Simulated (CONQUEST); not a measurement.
# Band-structure run of InP

The run: band-structure run of InP (F-43m, 4 atoms in the cell). Method and program: Kohn-Sham DFT of a periodic cell, PBE with D2, PseudoDojo NC PBE, spin-polarised (CONQUEST 1.3).

The structure derives from an entry of the Crystallography Open Database.

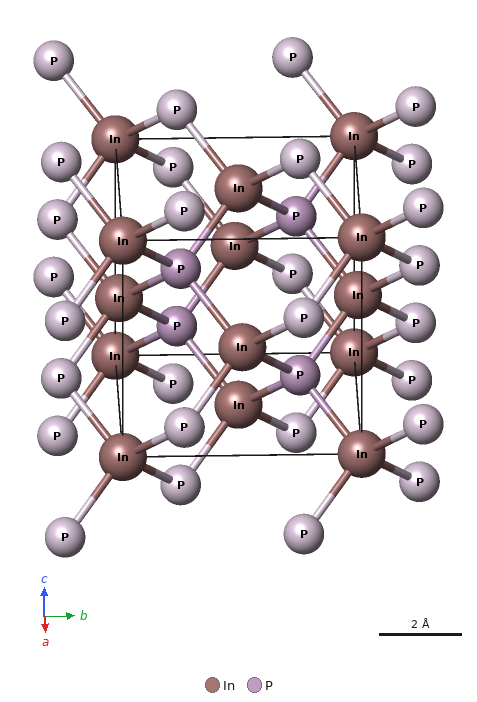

The input geometry (ball-and-stick view of the cell 2 times as large as that of the calculation, set on its symmetry axes, seen at an oblique angle; neighbours outside the cell are drawn fainter).

Key numbers

- outcome: converged
- space group (tolerance 0.01 Å): F-43m (216)
- electrons treated: 36
- Fermi energy of the self-consistent step: −4.638 eV
- gap on the band path: 1.01 eV
- net moment of the cell: 0.00 μB
- hardware: 1 thread of Intel Xeon (Granite Rapids), 128 GiB of memory available, shared host
- wall time: 3.1 s
- peak memory: 0.19 GiB

Notes

Points of doubt noted for this run: output prints bohr positions as angstrom; small atomic basis.

Input file
```
IO.Title InP
IO.Coordinates coords.dat
IO.FractionalAtomicCoords T
IO.Iprint 2
IO.Iprint_init 1
General.NumberOfSpecies 3
General.PseudopotentialType hamann
General.DistanceUnits A
General.DFT_D2 T
AtomMove.TypeOfRun static
AtomMove.FullStress T
Grid.GridCutoff 80
DM.SolutionMethod diagon
Diag.MPMesh F
Diag.kT 0.00183747
minE.SCTolerance 1e-6
SC.MaxIters 100
Spin.SpinPolarised T
Spin.FixSpin F
SC.LinearMixingFactor 0.3
SC.MaxPulay 8
minE.SelfConsistent F
General.LoadRho T
Diag.KspaceLines T
Diag.NumKptLines 9
Diag.NumKpts 6
IO.writeDOS T
%block ChemicalSpeciesLabel
1 114.820 In_1
2 114.820 In_2
3 30.970 P
%endblock
%block In_1
Atom.SpinNeUp 6.7500
Atom.SpinNeDn 6.2500
%endblock
%block In_2
Atom.SpinNeUp 6.2500
Atom.SpinNeDn 6.7500
%endblock
%block P
Atom.SpinNeUp 2.5000
Atom.SpinNeDn 2.5000
%endblock
%block Diag.KpointLines
0.000000 0.000000 0.000000
0.000000 0.500000 0.000000
0.000000 0.500000 0.000000
0.500000 0.500000 0.000000
0.500000 0.500000 0.000000
0.000000 0.000000 0.000000
0.000000 0.000000 0.000000
0.000000 0.000000 0.500000
0.000000 0.000000 0.500000
0.000000 0.500000 0.500000
0.000000 0.500000 0.500000
0.500000 0.500000 0.500000
0.500000 0.500000 0.500000
0.000000 0.000000 0.500000
0.000000 0.500000 0.000000
0.000000 0.500000 0.500000
0.500000 0.500000 0.000000
0.500000 0.500000 0.500000
%endblock
```

Launched with:
```bash
Conquest (self-consistent run, then this one in the same folder)
```

The program's output
```
Simulation cell dimensions:     4.1444 A  x     4.1444 A  x     5.8610 A

      Atomic coordinates (A )
         Atom         X         Y         Z  Species
            1    0.0000    0.0000    0.0000        1
            2    3.9158    3.9158    5.5378        2
            3    0.0000    3.9158    2.7689        3
            4    3.9158    0.0000    8.3068        3
    Using
        This calculation includes non-local pseudopotentials,
         with a maximum core radius of      8.41238623

    Job title: InP
    Job to be run: static calculation

    Ground state search:
      Support functions represented with PAO basis
      1:1 PAO to SF mapping
      Spin-polarised electrons; population difference free
      Solving for the K matrix using diagonalisation
      Using Fermi-Dirac smearing

    Integration grid size:     32 x   32 x   48

    Integration grid spacing:  0.130 A  x 0.130 A  x 0.122 A

    Number of species:  3
    --------------------------------------------------------
    |   #  mass (au)  Charge (e)  SF Rad (A )  NSF  Label  |
    --------------------------------------------------------
    |   1    114.820      13.000        4.662    9  In_1   |
    |   2    114.820      13.000        4.662    9  In_2   |
    |   3     30.970       5.000        3.756    4  P      |
    --------------------------------------------------------

    The functional used will be GGA PBE96

           radial cut-off to be used is taken to be max PAO cut-off radius for this species:    8.412386

           greatest ang. mom. for making density from PAOs:  2

           radial cut-off to be used is taken to be max PAO cut-off radius for this species:    8.412386

           greatest ang. mom. for making density from PAOs:  2

           radial cut-off to be used is taken to be max PAO cut-off radius for this species:    6.725484

           greatest ang. mom. for making density from PAOs:  1
    Minimum blocs/proc is      768. Maximum blocs/proc is      768
    set_atom_dens: In set_atomic_density, electrons (spin=1):      18.000000000000
    set_atom_dens: In set_atomic_density, electrons (spin=2):      18.000000000000
 matrix_size & matrix_size_padH =           26          26

    Screened ion int: energy:    -110.987824865675 Ha

          Harris-Foulkes Energy            :      -146.713516649329875 Ha
          (TS=0 as O(N) or entropic contribution is negligible)
          DFT Total Energy                 :      -146.655175917121454 Ha
          Total number of electrons        :        36.000022301655633
          Number of electrons spin up      :        18.000011150827753
          Number of electrons spin down    :        18.000011150827881
          Spin polarisation (NeUP - NeDN)  :        -0.000000000000128
      | Number of electrons (u/d)=        18.000011       18.000011
      |* band energy as 2Tr[K.H] =       -19.941974284363713 Ha
      |  screened ion-ion energy =      -110.987824865675364 Ha
      |  Ha correction           =         0.842983634641115 Ha
      |  XC correction           =       -16.577274572181004 Ha
      |* Harris-Foulkes energy   =      -146.713516649329875 Ha
      |* DFT total energy        =      -146.655175917121454 Ha
      |  estimated accuracy      =        -0.058340732208421 Ha
    get_E_and_F: Change in energy during last step of electronic optimisation:  0.00000E+00

    BIBLIOGRAPHY: Please consider citing the following references in the conquest.bib file

    CONQUEST:         Bowler2002pt, Miyazaki2004, Nakata2020
    Basis:            Bowler2019
    DM:               Bowler:2006xr
    Pseudopotentials: Hamann2013, Bowler2019
    XC functional:    Perdew1996
```

File coords.dat
```
    4.1443528450     0.0000000000     0.0000000000
    0.0000000000     4.1443528450     0.0000000000
    0.0000000000     0.0000000000     5.8610000000
4
  0.0000000000   0.0000000000   0.0000000000 1 T T T
  0.5000000000   0.5000000000   0.5000000000 2 T T T
  0.0000000000   0.5000000000   0.2500000000 3 T T T
  0.5000000000   0.0000000000   0.7500000000 3 T T T
```
